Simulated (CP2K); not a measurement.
# Te: 6 runs along one coordinate

System: Te (P3₁21, 3 atoms in the cell).
Method: Kohn-Sham DFT of a periodic cell, PBEsol, GTH-PBE with UZH-TZVP basis, no spin polarisation (CP2K 2026.2).

The 6 runs differ only in the geometry, by an even scaling of the cell at fixed fractional positions. The structure derives from an entry of the Crystallography Open Database.

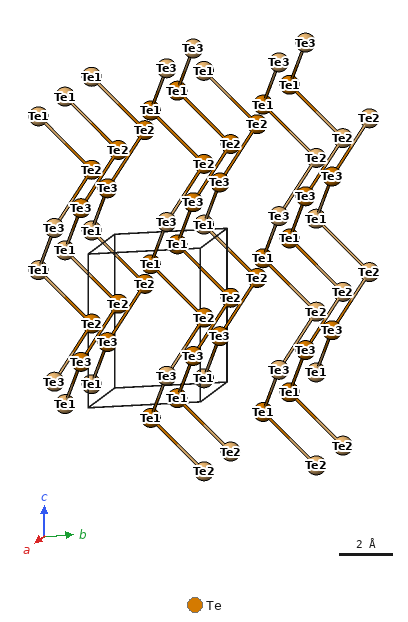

Figure 1. The structure of run 4 (ball-and-stick view of the cell of the calculation, repeated 2 × 2 × 2, seen slightly off an axis; neighbours outside the cell are drawn fainter; atoms are numbered from 1 in the order of the input).

### Input of run 4
```
&GLOBAL
  PROJECT te_eos
  RUN_TYPE ENERGY_FORCE
  PRINT_LEVEL LOW
&END GLOBAL
&FORCE_EVAL
  METHOD QS
  STRESS_TENSOR ANALYTICAL
  &DFT
    BASIS_SET_FILE_NAME BASIS_MOLOPT_UZH
    POTENTIAL_FILE_NAME POTENTIAL_UZH
    WFN_RESTART_FILE_NAME previous-RESTART.kp
    &MGRID
      CUTOFF 450
      REL_CUTOFF 60
      NGRIDS 5
    &END MGRID
    &QS
      METHOD GPW
      EPS_DEFAULT 1.0E-10
    &END QS
    &KPOINTS
      SCHEME MONKHORST-PACK 7 7 5
      GAMMA_CENTERED T
      SYMMETRY T
      SYMMETRY_BACKEND SPGLIB
    &END KPOINTS
    &SCF
      SCF_GUESS RESTART
      EPS_SCF 1.0E-6
      MAX_SCF 100
      ADDED_MOS 12
      CHOLESKY OFF
      EPS_EIGVAL 1.0E-7
      &DIAGONALIZATION ON
        ALGORITHM STANDARD
      &END DIAGONALIZATION
      &MIXING ON
        METHOD BROYDEN_MIXING
        ALPHA 0.4
        BETA 1.5
        NBUFFER 8
      &END MIXING
      &SMEAR ON
        METHOD FERMI_DIRAC
        ELECTRONIC_TEMPERATURE [K] 580.226
      &END SMEAR
    &END SCF
    &XC
      &XC_FUNCTIONAL
        &GGA_X_PBE_SOL
        &END GGA_X_PBE_SOL
        &GGA_C_PBE_SOL
        &END GGA_C_PBE_SOL
      &END XC_FUNCTIONAL
    &END XC
    &PRINT
      &KPOINTS ON
      &END KPOINTS
      &MULLIKEN ON
      &END MULLIKEN
      &MO ON
        ENERGIES T
        OCCUPATION_NUMBERS T
        &EACH
          QS_SCF 0
        &END EACH
        ADD_LAST NUMERIC
      &END MO
    &END PRINT
  &END DFT
  &SUBSYS
    &CELL
      ABC 4.4834975484 4.4834975484 5.9632329314
      ALPHA_BETA_GAMMA 90.0000000000 90.0000000000 120.0000000001
      PERIODIC XYZ
    &END CELL
    &COORD
      SCALED
      Te  0.7310000000 0.7310000000 0.0000000000
      Te  0.0000000000 0.2690000000 0.6666666667
      Te  0.2690000000 0.0000000000 0.3333333333
    &END COORD
    &KIND Te
      BASIS_SET TZVP-MOLOPT-PBE-GTH-q6
      POTENTIAL GTH-PBE-q6
    &END KIND
    &PRINT
      &ATOMIC_COORDINATES ON
      &END ATOMIC_COORDINATES
      &CELL ON
      &END CELL
    &END PRINT
  &END SUBSYS
  &PRINT
    &FORCES ON
    &END FORCES
    &STRESS_TENSOR ON
    &END STRESS_TENSOR
  &END PRINT
&END FORCE_EVAL
```

Command:
```bash
OMP_NUM_THREADS=1 cp2k.psmp -i te_eos.inp -o te_eos.out
```

Run 2 has the same physical settings and fractional positions; its lattice vectors (Å) are:
```
   4.393803    0.000000    0.000000
  -2.196902    3.805145    0.000000
   0.000000    0.000000    5.843936
```

### Results, with one run withheld

| run | volume per atom (Å³) | free energy per atom, from the lowest run given (meV) | pressure (GPa) | gap on the mesh (eV) |
| --- | --- | --- | --- | --- |
| 1 | 31.890 | 32.96 | 4.51 | 0.54 |
| 2 | 32.568 | ? | ? | ? |
| 3 | 33.247 | 6.43 | 1.86 | 0.56 |
| 4 | 34.604 | 0.00 | −0.26 | 0.57 |
| 5 | 35.282 | 3.03 | −1.15 | 0.58 |
| 6 | 35.961 | 9.64 | −1.95 | 0.58 |

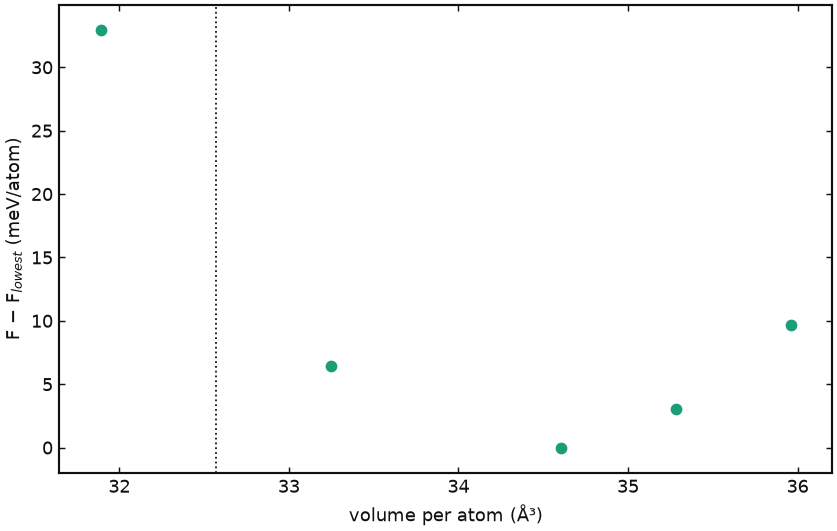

Figure 2. Free energy per atom of the runs given; the dotted line marks run 2.

Estimate the energy of run 2 from the others.

A cubic polynomial in V^(−2/3) (the Birch–Murnaghan form), fitted to the 5 runs given, misses them by under 0.01 meV per atom. With x = V^(−2/3) − 0.09501 Å⁻², it reads F = 0.19191 + 1350.3 x + 1.3435e+06 x² + 4.7402e+06 x³ (meV per atom). At run 2 it gives 16.90 meV per atom, and the run itself gives 16.89. The slope of the fit gives a pressure −dF/dV of 3.11 GPa there, and the run prints 3.11 GPa. The fit has its minimum at 34.420 Å³ per atom, where V d²F/dV² gives 49.4 GPa. Cell shape and fractional positions are held, so this is the stiffness under even scaling; the relaxed bulk modulus wasn't computed and can be far lower in a crystal of layers, chains or molecules like this one. The gap on the mesh goes, without turning, from 0.54 eV in run 1 to 0.58 eV in run 6; run 2 has 0.55 eV. These are gaps of this functional on this mesh, which can miss the band edges; they aren't the measured gap.

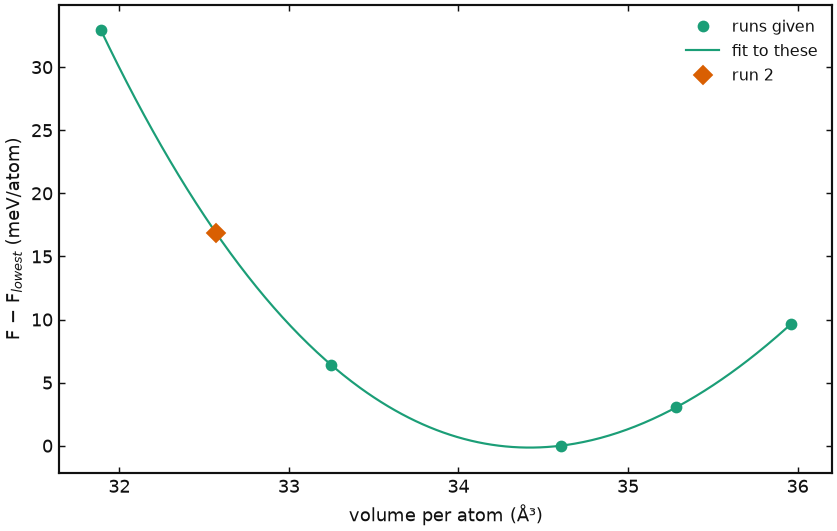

Figure 3. The fit and the withheld run.

### Some lines of the output (run 2)
```
[...]
 CELL| Volume [angstrom^3]:                                            97.705124
 CELL_REF| Volume [angstrom^3]:                                        97.705124
                        Smear method:                                FERMI_DIRAC
  Step     Update method      Time    Convergence         Total energy    Change
  Fermi energy:                                                 0.19369461667914
  Total energy:                                               -24.43585365178365
  Total energy (extrapolated to T->0):                        -24.43585095412703
 MO| E(Fermi):            0.193695 a.u.          5.270699 eV
 MO| Band gap:            0.128185 a.u.          3.488089 eV
 MO| Band gap:            0.197997 a.u.          5.387776 eV
```

Run times: 6 timed runs behind this (PBEsol single point; inputs of 3 atoms) took 6.8 to 8.5 s of wall time each (median 7.6 s), on one thread of Intel Xeon 6975P-C (Granite Rapids). The hosts were shared with other jobs, which can slow a run.
